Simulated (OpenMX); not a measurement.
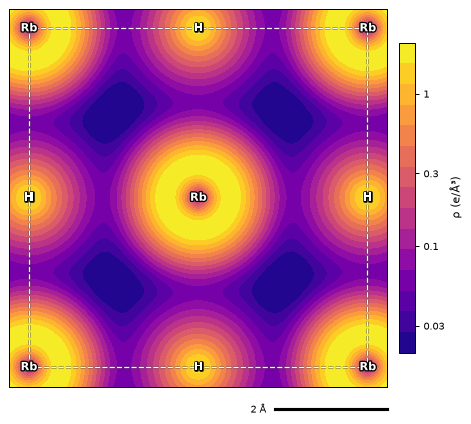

The picture shows: RbH. Valence electron density on the (010) plane of the conventional cell.

Space group Fm-3m.

Computed with Kohn-Sham DFT of a periodic cell, PBE, OpenMX 2013 PBE set in OpenMX 3.8.5.

In a pseudopotential calculation such maps are meaningful between the atoms, not at the nuclei.

What do the fields say about this system?

- Atoms in the plane: Rb and H.
- Rb–H (3.02 Å): the density is about 0.08 e/Å³ at the midpoint.
- Between the atoms the lowest density in this plane is 0.02 e/Å³.

The PBE single point behind this (2 atoms in its input) took 1.8 min of wall time on one thread of Arm Neoverse V1. Launch command: `openmx RbH.dat -nt 1 > RbH.std`. The host was shared with other jobs.
